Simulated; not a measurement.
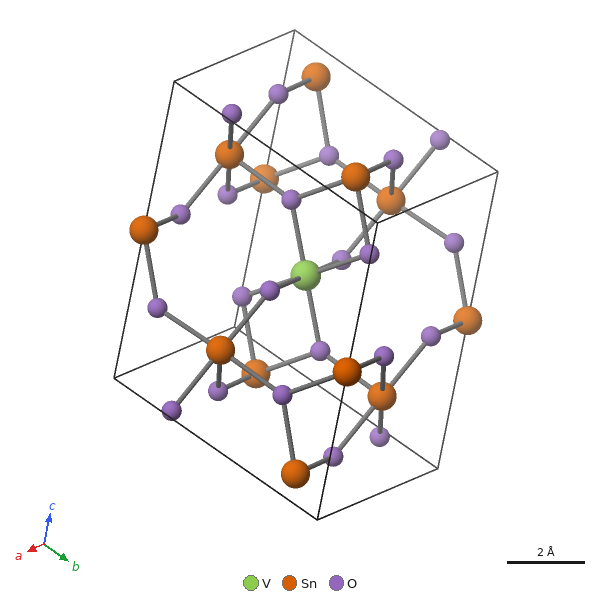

View slightly off an axis, drawn as a ball-and-stick model. The lines enclose the supercell; boundary atoms appear with their images. The host is SnO2, in a cell of 24 sites, and the cell carries a charge of -1.

> What imperfection does the supercell contain?

Vanadium on a tin site (a substitutional impurity). It is bonded to six O in a distorted octahedral arrangement at about 2.0 Å. Some metal-metal contacts may not be counted.

The numbers come from DFT PBE, scalar-relativistic, plane waves, PAW, using plane waves up to 420 eV, a 3×3×3 k-point mesh, Gaussian smearing of 0.01 eV, collinear spins.

> Is there a net moment in the defective cell?

Yes, a net moment of 1.9 μB per cell in this solution.

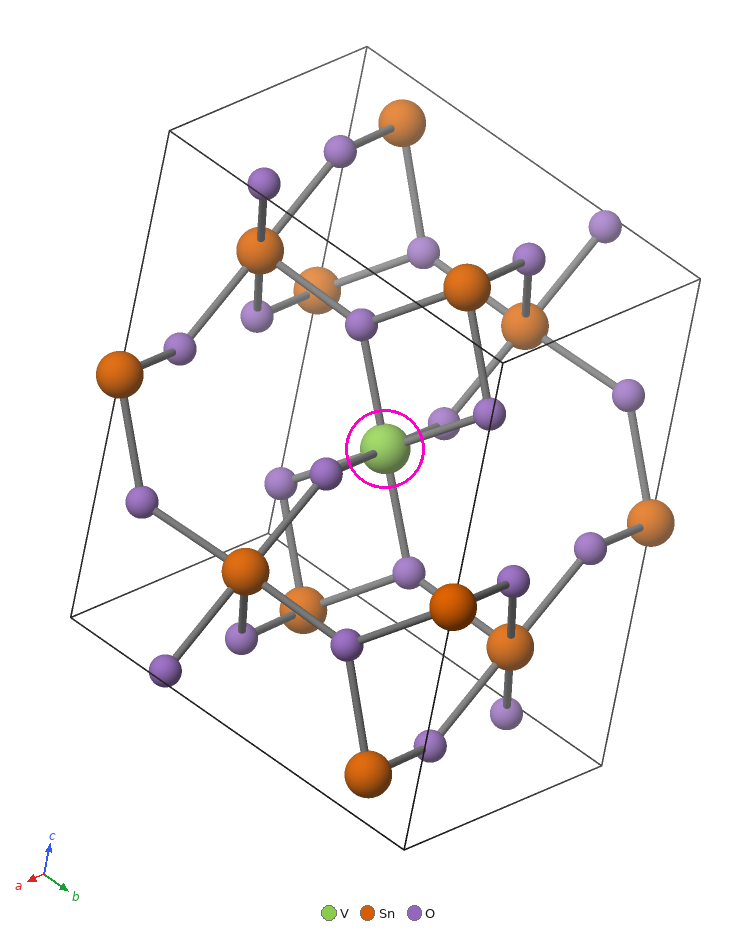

The same cell with a ring at the defect's site.

The atoms were relaxed in the host's cell with DFT PBE, scalar-relativistic, plane waves, PAW.
